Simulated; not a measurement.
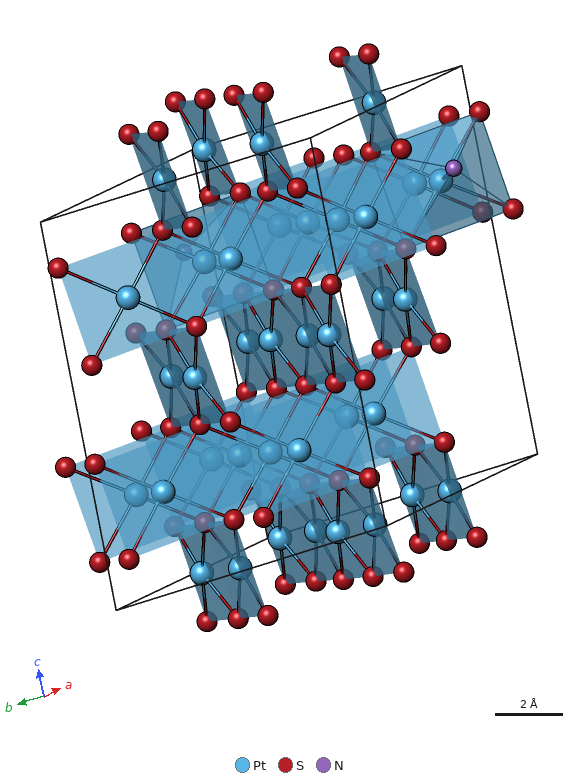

The structure (polyhedral view of the cell of the calculation, seen at an oblique angle; polyhedra are completed across the faces of the cell). An atom can appear more than once, as a periodic image.

## Single-point calculation, with input and output: Pt₃₂S₃₂N (charge −1) (part 1 of 2)

System: Pt₃₂S₃₂N (defect cell, 65 atoms in the cell, total charge −1).
Method: DFT PBE, scalar-relativistic, plane waves, PAW, spin-polarised.

The structure derives from a Materials Project entry.

Input file:
```yaml
crystal:
  lattice:
    - [-6.988923, -6.988923, 0.0]
    - [6.988923, -6.988923, 0.0]
    - [0.0, 6.988923, 12.232588]
  atoms:
    - { symbol: Pt, position: [0.0052586243, 0.2552588417, 0.2496090811] }
    - { symbol: Pt, position: [0.7438917776, -0.0060556788, 0.2496121994] }
    - { symbol: Pt, position: [-0.0126168215, 0.2374195563, 0.750681527] }
    - { symbol: Pt, position: [0.7657288355, 0.0157380407, 0.7504338058], spin: 0.15 }
    - { symbol: Pt, position: [-0.0037950822, 0.7434299364, 0.7506686448] }
    - { symbol: Pt, position: [0.5113713067, 0.2613878817, 0.2511613788] }
    - { symbol: Pt, position: [0.7567940046, 0.5040484101, 0.7506643972] }
    - { symbol: Pt, position: [0.0113356429, 0.7614257356, 0.2511616532] }
    - { symbol: Pt, position: [0.2393325091, -0.0106377164, 0.2511649023] }
    - { symbol: Pt, position: [0.4934198646, 0.246209097, 0.7506687523] }
    - { symbol: Pt, position: [0.7393623469, 0.4893251906, 0.2511588922] }
    - { symbol: Pt, position: [0.2539992827, 0.0068154615, 0.7506681608] }
    - { symbol: Pt, position: [0.4842475967, 0.7342851577, 0.7504312618], spin: 0.15 }
    - { symbol: Pt, position: [0.2628457586, 0.5128489185, 0.7506778885] }
    - { symbol: Pt, position: [0.5059460035, 0.7559421094, 0.2520743701] }
    - { symbol: Pt, position: [0.2456770172, 0.4957266972, 0.2520758097] }
    - { symbol: Pt, position: [0.8852149164, 0.3650414918, 0.5006751253] }
    - { symbol: Pt, position: [0.6157608334, 0.1341303234, 0.4987216781] }
    - { symbol: Pt, position: [0.8672748817, 0.3886769006, 0.0036387761] }
    - { symbol: Pt, position: [0.6305597049, 0.1180964108, -0.0009114887] }
    - { symbol: Pt, position: [0.8680655702, 0.880586118, -0.0009114376] }
    - { symbol: Pt, position: [0.3825036238, 0.3641837591, 0.498717197] }
    - { symbol: Pt, position: [0.6358980352, 0.6145596244, 0.0036300361] }
    - { symbol: Pt, position: [0.884099798, 0.8657782662, 0.4987147377] }
    - { symbol: Pt, position: [0.1150061111, 0.1352332009, 0.5006773513] }
    - { symbol: Pt, position: [0.3658370416, 0.3844807048, 0.0007601479] }
    - { symbol: Pt, position: [0.6183984702, 0.6337863371, 0.5026174857] }
    - { symbol: Pt, position: [0.1386368834, 0.1172944846, 0.003632969] }
    - { symbol: Pt, position: [0.3645356363, 0.8859304825, 0.0036372945] }
    - { symbol: Pt, position: [0.13446754, 0.6158690698, 0.0007622733] }
    - { symbol: Pt, position: [0.3837709122, 0.8684236865, 0.5026205881] }
    - { symbol: Pt, position: [0.114160056, 0.6325262847, 0.4987116137] }
    - { symbol: S, position: [0.6887579985, 0.1877578207, 0.3746933987] }
    - { symbol: S, position: [0.9377355429, 0.4372833152, 0.8765391851] }
    - { symbol: S, position: [0.6891664244, 0.1975866139, 0.8781180633], spin: 0.2 }
    - { symbol: S, position: [0.9365347365, 0.4354857034, 0.3746872172] }
    - { symbol: S, position: [0.6884879461, 0.6801248976, 0.8781062896], spin: 0.2 }
    - { symbol: S, position: [0.9376986576, 0.9387985375, 0.3746916526] }
    - { symbol: S, position: [0.1854762037, 0.18652767, 0.3746911256] }
    - { symbol: S, position: [0.4383435011, 0.4388459436, 0.876536987] }
    - { symbol: S, position: [0.6873105662, 0.686424097, 0.3763142578] }
    - { symbol: S, position: [0.947563599, 0.9391670369, 0.8781143024], spin: 0.2 }
    - { symbol: S, position: [0.1872360255, 0.187762087, 0.8765364598] }
    - { symbol: S, position: [0.4394280796, 0.4385909822, 0.3763164528] }
    - { symbol: S, position: [0.1888449132, 0.6883582079, 0.8765367287] }
    - { symbol: S, position: [0.4364386291, 0.9373170906, 0.3763195335] }
    - { symbol: S, position: [0.1885545165, 0.6894856127, 0.3763157472] }
    - { symbol: S, position: [0.4300881211, 0.9385343421, 0.8781204483], spin: 0.2 }
    - { symbol: S, position: [0.5628999726, 0.0644451089, 0.125565547] }
    - { symbol: S, position: [0.8122132686, 0.3113838252, 0.6248744448] }
    - { symbol: S, position: [0.5627527043, 0.0676207437, 0.6244995538] }
    - { symbol: S, position: [0.8107148671, 0.3122146699, 0.1255629899] }
    - { symbol: S, position: [0.5612898333, 0.5564697516, 0.6244993273] }
    - { symbol: S, position: [0.8143838351, 0.8129424538, 0.1255621385] }
    - { symbol: S, position: [0.0622044677, 0.0607082352, 0.1255643557] }
    - { symbol: S, position: [0.3122131755, 0.3130821807, 0.6248728231] }
    - { symbol: S, position: [0.5614360384, 0.5620415886, 0.1273375404] }
    - { symbol: S, position: [0.817610595, 0.8127629522, 0.6245006857] }
    - { symbol: S, position: [0.0613364267, 0.0622361936, 0.6248748226] }
    - { symbol: S, position: [0.3148299003, 0.315483145, 0.1273400618] }
    - { symbol: S, position: [0.0630837493, 0.5622301428, 0.6248730136] }
    - { symbol: S, position: [0.3120517922, 0.8114457312, 0.1273439961] }
    - { symbol: S, position: [0.0654496917, 0.5648942652, 0.1273443396] }
    - { symbol: S, position: [0.3064360057, 0.811325969, 0.6244945876] }
    - { symbol: "N", position: [0.639281005, 0.8893931532, 0.7791103054], spin: 1.09 }
magnetization:
  spin_polarized: true
total_charge: -1
basis:
  ecutwfc: 420
  fft_grid_basis: typed
kpoints:
  mp_grid: { grid: [1, 1, 1] }
hamiltonian:
  xc: pbe
  pseudopotentials: { kind: paw }
scf:
  occupations: { method: gaussian, width: 0.05 }
output:
  forces: true
  stress: false
  eigenvalues: true
  bader: true
  write_density: true
  volumetric_format: npy
  populations: true
```

Run on 8 threads of AMD EPYC (Zen 5), 32 GiB of memory available, shared host.

Launched with:
```bash
dft run input.yaml --threads 8 --pin off --max-ram 16384MiB --backend cpu --events-out ev --progress --plain --runs-dir out
```

What the program printed:
```
Engine: dft, x86_64-unknown-linux-gnu
Pseudopotentials: kind: paw
Pseudopotential: Pt, paw, valence charge 18, recommended cutoff 420 eV (normal), Pt.paw
Pseudopotential: S, paw, valence charge 6, recommended cutoff 420 eV (normal), S.paw
Pseudopotential: N, paw, valence charge 5, recommended cutoff 420 eV (normal), N.paw
Functional definition: PBE
  parameter kappa = 0.804
  parameter beta = 0.06672455060314922
  exchange = pbe_x(kappa = kappa, mu = beta*pi^2/3)
  correlation = pbe_c(beta = beta)
Crystal: 65 atoms, lattice volume = 1195.003 Å³
Basis set: ecut = 420 eV, 23349 PW (Γ), exchange–correlation on 144×144×192 points (8 copies of the dense FFT grid, shifted against one another)
Bands: 466, of which v1, the nominal top of the filled ones, is band 387 counted from 1 (386 counted from 0)
Symmetry: 1 space group operations
Space group: P1 (ITA 1), of the structure as read, at distance tolerance 1.1e-4 Å
Magnetic group: BNS 1.1 (UNI 1), of the structure as read, at distance tolerance 1.1e-4 Å
k-points: 1
Non-local potential: Pt, projectors of the file, l = 0: 3, l = 1: 2, l = 2: 2, l = 3: 1
Non-local potential: S, projectors of the file, l = 0: 2, l = 1: 2, l = 2: 2
Non-local potential: N, projectors of the file, l = 0: 2, l = 1: 2, l = 2: 1
PAW form: soft (Blöchl's): semilocal exchange-correlation on the pseudo side does not see the compensation charge
PAW one-centre angular grid: Pt, 590 points (default); XC on 64 Gauss nodes
PAW one-centre angular grid: S, 110 points (default); XC on 64 Gauss nodes
PAW one-centre angular grid: N, 110 points (default); XC on 64 Gauss nodes
Initial density: superposition of atomic densities (chi_scale 0.1, normalization cell, long waves kept (reshape's long-wave potential 0.20 eV rms))
Starting moments: Σ|m| = 2.19 μB on 7 of 65 sites
Initial wavefunctions: pseudopotential atomic-orbital guess
Functional: x = pbe(κ = 0.804, μ = 0.2195149727645171), c = pbe(β = 0.06672455060314922)
SCF iter   1: F=—  HF=-430008.613374 eV  |F-HF|=—  |Δ(HF+E_count)|=         —  Δρ=4.49e-2 (↑4.44e-2 ↓4.49e-2)  dr2=8.54e1  dr2_m=3.16e-1  M=2.044 μB ∫|m|=2.160 μB  β_m=0.30  ethr=3.10e-3  ⟨swp⟩=6.0  Hψ=3430  notcnv=0
Mixer restart at iter 1: flushing history
preconditioner: auto → Resta (q_TF=auto, 2.538 Å⁻¹)  ε∞=9.0  [insulator: Δε(μ)=0.075 eV  Ē_g=8.637 eV  σ=0.050 eV  W_gap=0.71  n_scr=324 (ndim 8)  ℏωp=24.4 eV  f_vac=0.000  D(μ)=23.07/eV (n_scr^D=114)  ε∞_Penn≈9.0]
spin=Collinear: Resta preconditioning applied to the charge; magnetization (m = ρ↑ − ρ↓) channel mixes plain (no charge-response kernel on spin).
SCF iter   2: F=—  HF=-429997.049646 eV  |F-HF|=—  |Δ(HF+E_count)|=    1.16e1  Δρ=2.51e-2 (↑2.49e-2 ↓2.51e-2)  dr2=1.95e1  dr2_m=2.08e-1  M=2.000 μB ∫|m|=2.114 μB  β_m=0.43  ethr=3.10e-3  ⟨swp⟩=2.0  Hψ=1432  notcnv=0  defer=136
SCF iter   3: F=—  HF=-429994.727645 eV  |F-HF|=—  |Δ(HF+E_count)|=    2.32e0  Δρ=9.68e-3 (↑9.68e-3 ↓9.45e-3)  dr2=1.63e0  dr2_m=4.95e-2  M=2.000 μB ∫|m|=2.131 μB  β_m=0.66  ethr=2.52e-3  ⟨swp⟩=2.0  Hψ=1396  notcnv=0  defer=139
SCF iter   4: F=—  HF=-429995.145373 eV  |F-HF|=—  |Δ(HF+E_count)|=   4.18e-1  Δρ=1.86e-3 (↑1.84e-3 ↓1.86e-3)  dr2=2.69e-1  dr2_m=1.47e-3  M=2.000 μB ∫|m|=2.145 μB  β_m=0.68  ethr=2.10e-4  ⟨swp⟩=3.0  Hψ=1544  notcnv=0  defer=138
SCF iter   5: F=—  HF=-429995.132504 eV  |F-HF|=—  |Δ(HF+E_count)|=   1.29e-2  Δρ=8.30e-4 (↑8.28e-4 ↓8.30e-4)  dr2=4.64e-2  dr2_m=2.81e-4  M=2.000 μB ∫|m|=2.154 μB  β_m=0.69  ethr=3.47e-5  ⟨swp⟩=2.0  Hψ=1647  notcnv=0  defer=138
SCF iter   6: F=—  HF=-429995.132065 eV  |F-HF|=—  |Δ(HF+E_count)|=   4.40e-4  Δρ=3.67e-4 (↑3.67e-4 ↓3.63e-4)  dr2=9.80e-3  dr2_m=1.73e-5  M=2.000 μB ∫|m|=2.156 μB  β_m=0.85  ethr=6.00e-6  ⟨swp⟩=2.0  Hψ=1225  notcnv=0  defer=138
SCF iter   7: F=—  HF=-429995.136079 eV  |F-HF|=—  |Δ(HF+E_count)|=   4.01e-3  Δρ=1.76e-4 (↑1.76e-4 ↓1.75e-4)  dr2=3.29e-3  dr2_m=1.75e-6  M=2.000 μB ∫|m|=2.158 μB  β_m=0.82  ethr=1.27e-6  ⟨swp⟩=2.0  Hψ=1418  notcnv=0  defer=138
SCF iter   8: F=—  HF=-429995.136484 eV  |F-HF|=—  |Δ(HF+E_count)|=   4.05e-4  Δρ=7.84e-5 (↑7.84e-5 ↓7.76e-5)  dr2=4.65e-4  dr2_m=5.75e-7  M=2.000 μB ∫|m|=2.159 μB  β_m=0.84  ethr=4.25e-7  ⟨swp⟩=2.0  Hψ=1270  notcnv=0  defer=138
SCF iter   9: F=—  HF=-429995.136651 eV  |F-HF|=—  |Δ(HF+E_count)|=   1.67e-4  Δρ=3.17e-5 (↑3.08e-5 ↓3.17e-5)  dr2=5.87e-5  dr2_m=8.85e-7  M=2.000 μB ∫|m|=2.159 μB  β_m=0.86  ethr=6.01e-8  ⟨swp⟩=2.0  Hψ=1641  notcnv=0  defer=138
SCF iter  10: F=—  HF=-429995.136685 eV  |F-HF|=—  |Δ(HF+E_count)|=   3.40e-5  Δρ=1.32e-5 (↑1.12e-5 ↓1.32e-5)  dr2=1.43e-5  dr2_m=2.10e-7  M=2.000 μB ∫|m|=2.159 μB  β_m=0.92  ethr=7.59e-9  ⟨swp⟩=2.0  Hψ=1450  notcnv=0  defer=138
SCF iter  11: F=—  HF=-429995.136690 eV  |F-HF|=—  |Δ(HF+E_count)|=   5.27e-6  Δρ=7.59e-6 (↑7.59e-6 ↓7.50e-6)  dr2=5.32e-6  dr2_m=2.09e-8  M=2.000 μB ∫|m|=2.159 μB  β_m=0.87  ethr=1.84e-9  ⟨swp⟩=2.0  Hψ=1418  notcnv=0  defer=138
SCF iter  12: F=—  HF=-429995.136691 eV  |F-HF|=—  |Δ(HF+E_count)|=   4.13e-7  Δρ=2.61e-6 (↑2.46e-6 ↓2.61e-6)  dr2=5.11e-7  dr2_m=1.48e-9  M=2.000 μB ∫|m|=2.159 μB  β_m=0.87  ethr=6.87e-10  ⟨swp⟩=2.0  Hψ=1382  notcnv=0  defer=138
SCF iter  13: F=—  HF=-429995.136691 eV  |F-HF|=—  |Δ(HF+E_count)|=   1.65e-7  Δρ=1.34e-6 (↑1.31e-6 ↓1.34e-6)  dr2=1.49e-7  dr2_m=1.79e-9  M=2.000 μB ∫|m|=2.159 μB  β_m=0.84  ethr=6.60e-11  ⟨swp⟩=2.0  Hψ=1570  notcnv=0  defer=138
SCF iter  14: F=-429995.136691 eV  HF=-429995.136691 eV  |F-HF|=1.23e-8  |Δ(HF+E_count)|=   1.77e-8  Δρ=6.76e-7 (↑6.76e-7 ↓6.30e-7)  dr2=3.50e-8  dr2_m=1.91e-10  M=2.000 μB ∫|m|=2.159 μB  ethr=1.29e-11  ⟨swp⟩=9.0  Hψ=4286  notcnv=0
SCF 1 converged in 14 iterations: F = -429995.136691 eV  dr2 = 3.50e-8
  greatest PAW one-centre occupation: 1.000 electrons in one spin orbital (limit 2), on the Pt atom at site 12 (counted from 0), in its partial waves of l = 0
```

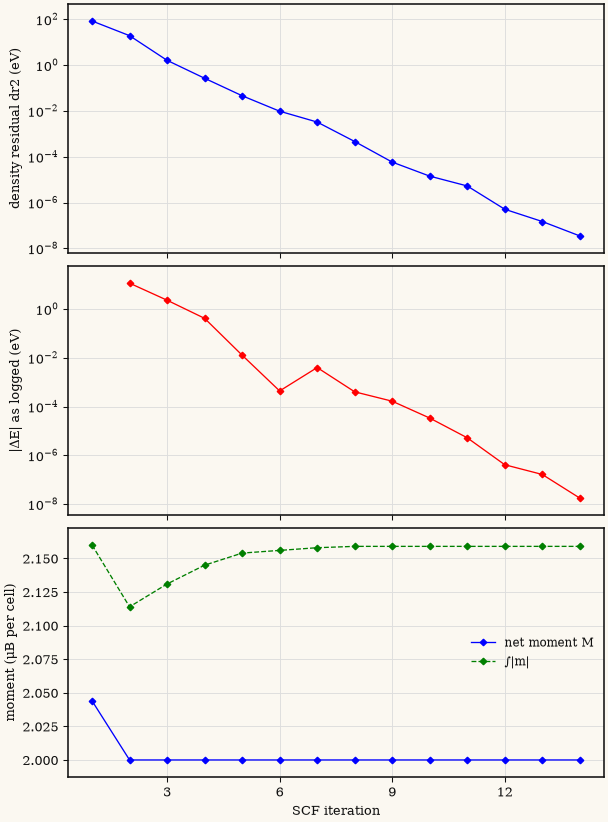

Convergence of the self-consistent field: density residual dr2, size of the energy change and magnetic moment against the SCF iteration. The residual falls at every step. The net moment stays at 2.0 μB per cell.

```
SCF converged after 14 iterations
Magnetization: 2.0000 μB (388.0000 up, 386.0000 down)
Absolute magnetization: 2.1604 μB (∫|ρ↑−ρ↓|, with the PAW one-centre terms)
Spin contamination: 0.0135 ħ² per cell (⟨S²⟩ above its minimum at these occupations)
Per-site moments (μB) at R_I (Å): [(-0.0007082573583751759, 0.9565407003526518), (-0.0007080844819306639, 0.9565461487461995), (0.003172872667199565, 0.9611878108279628), (0.1449277976631013, 0.8242568954238203), (0.00016261549547954638, 0.9555744480426576), (9.192383255651492e-5, 0.9567428630686742), (0.0001649083961582613, 0.9555740828596734), (9.45281252072962e-5, 0.9567449429058549), (9.397690283266229e-5, 0.9567395006882023), (0.00016950556053759396, 0.9555711392554039), (9.285554852489261e-5, 0.9567539569295351), (0.00016792484846250478, 0.9555780283750054), (0.1449329635897982, 0.8242396613486535), (0.003174558015876486, 0.961180812969434), (-0.001025140219916785, 0.9563624860186692), (-0.0010254449355593352, 0.9563611200937283), (0.00039284489670161226, 0.957781302787271), (-0.0005460778030070055, 0.9510037379205907), (0.00375765876352671, 0.9466121451514063), (0.013243846686371082, 0.9587644113563475), (0.013216048236389197, 0.9587551340539859), (-0.0005448603771656081, 0.9510060507551199), (0.003752343580880947, 0.946623574907725), (-0.0005446516946263503, 0.951016698421228), (0.0003909774347784406, 0.957781704090497), (0.0012408505339462784, 0.9570765622865198), (-7.028374401361442e-5, 0.958618100095268), (0.0037507288883214794, 0.9466097714982512), (0.0037578768901200795, 0.9465849543771403), (0.0012404905795191015, 0.9570764380459235), (-7.20822472080871e-5, 0.9586166488774688), (-0.0005461617242358427, 0.9510116682380836), (-3.5371112620321865e-5, 0.9565461487461995), (0.0013113760988749039, 0.9563109626794044), (0.009067570928589027, 0.9466121451514063), (-3.597673731014756e-5, 0.9565407003526518), (0.009074799284643796, 0.946623574907725), (-3.49637342253804e-5, 0.9565499907137545), (-3.443283045356508e-5, 0.9565518071434528), (0.0013111752187545181, 0.9563025403364339), (0.0005814222679265393, 0.957819984936015), (0.009070723242647762, 0.9466097714982512), (0.0013117452254993419, 0.9562948489268079), (0.0005815798157291211, 0.9578296258142943), (0.0013117327134199656, 0.9562996419194358), (0.0005795237181488856, 0.9578352350982539), (0.0005789381202460454, 0.957817964215678), (0.00906660507019019, 0.9465849543771403), (0.0001881312715068015, 0.9581364622459337), (0.00098484644765865, 0.9568148568409274), (0.005696561784160655, 0.9510037379205907), (0.00018888188354637954, 0.9581219732970508), (0.005697675078639895, 0.9510060507551199), (0.00018701029911838987, 0.9581454518784015), (0.00018598955913076953, 0.9581577350273676), (0.0009816866263175003, 0.956826772302311), (0.0008005097726425903, 0.9563697478201363), (0.005698168529689922, 0.951016698421228), (0.0009813377599684424, 0.956824973583955), (0.0007989472816009841, 0.9563755060869045), (0.0009845608630338369, 0.9568245314076473), (0.0008035495690229786, 0.9563624860186692), (0.0008046181444729545, 0.9563611200937283), (0.005697689884958746, 0.9510116682380836), (1.0893681581540178, 0.8242396613486535)]
Free energy (F): -429995.136691 eV
Harris-Foulkes:  -429995.136691 eV  (|F-HF|=1.23e-8)
Internal energy: -429995.136691 eV  (E = F + TS)
E sigma→0 (E₀):  -429995.136691 eV
Fermi energy:    13.008145 eV
--- Per-component energies (eV) ---
  E_band       = -9264.064055
  E_kinetic    = 24074.809815
  E_local      = -78002.972541  (includes V_loc(G=0)·N_el)
  E_nonlocal   = 7343.648639
  E_hartree    = 29685.486477
  E_xc         = -11577.980561
  E_vxc        = -12609.879210  (∫ρ·V_xc dr)
  E_paw        = -321880.466359  (= ΣΔE_a)
  E_vpaw       = -9440.639978  (= ΣTr[D̂ρ^β])
  E_aug_tail   = 0.006196  (compensation charges beyond the density's cutoff)
  E_ewald      = -79637.668358
  E_smearing   = -0.000000  (= −TS)
  E_closure    = 0.000000  (closes the sum)
  E_deformation_potential = -17.980548  (in the stress; not in F)
  Σ components = -429995.136691   (vs F -429995.136691, Δ=0.00e0)
```

Run time: the run behind this (65 atoms in its input) took 67 s (wall time) on 8 threads of AMD EPYC 9R45 (Zen 5). The machine was shared, and the program was a development build.
